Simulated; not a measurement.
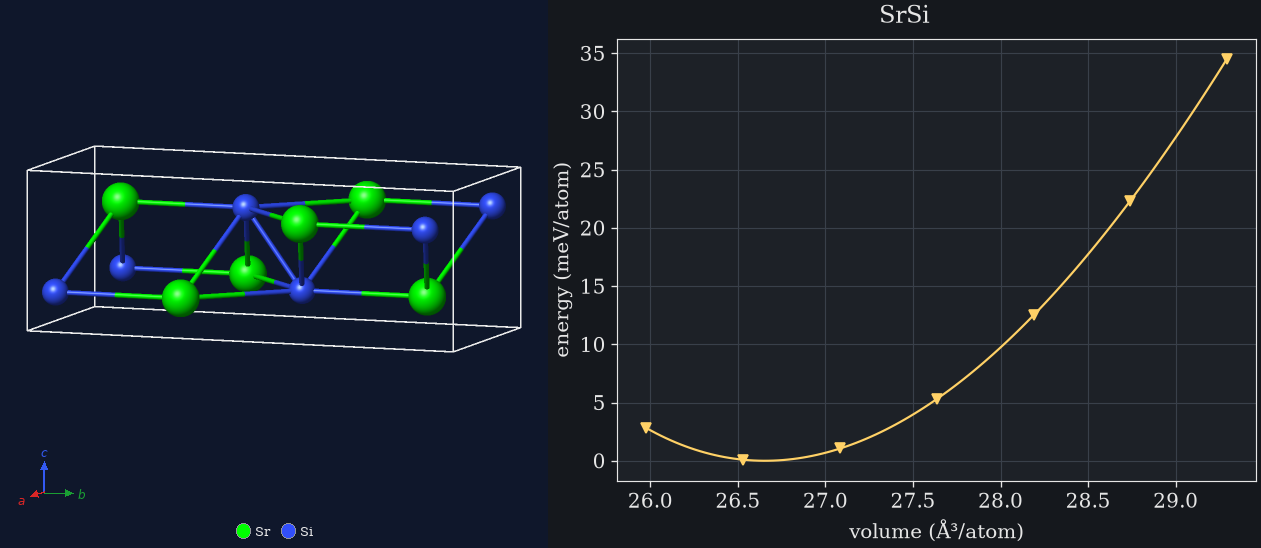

The figure shows the energy against volume for SrSi, space group Cmcm (No. 63). The conventional cell is drawn beside the plot.

Cell as given: a = 6.158 Å, b = 6.158 Å, c = 4.040 Å, α = 90.00°, β = 90.00°, γ = 133.82°; 4 atoms.

Computed with an electronic-structure code: all-electron LAPW DFT, no spin polarisation; energies at scaled volumes of the given cell, shape and fractions fixed, counted from the fit's minimum, third-order Birch-Murnaghan fit. Level: PBEsol.

k mesh 6×6×7; occupations Fermi–Dirac; smearing width 0.05 eV; potentials all electron LAPW, scalar relativistic; program settings basis error eV/atom 0.001.

Question: Give the fitted equation-of-state parameters.

Answer: A third-order Birch–Murnaghan fit gives V0 = 26.65 Å³/atom, B0 = 50.1 GPa and B′ = 4.3.

Note: shape and atomic fractions are frozen while scaling, which makes layered, chain and framework solids too stiff.

The computed values:

```tsv
volume (Å³/atom)	energy (meV/atom)
25.98	2.81
26.53	0.09
27.08	1.05
27.64	5.30
28.19	12.50
28.74	22.33
29.29	34.53
```

Time and hardware: the PBEsol equation of state behind this (4 atoms in its input) took 2.3 min of wall time on 2 threads of Arm Neoverse V1. The host was shared, and the program was a development build.
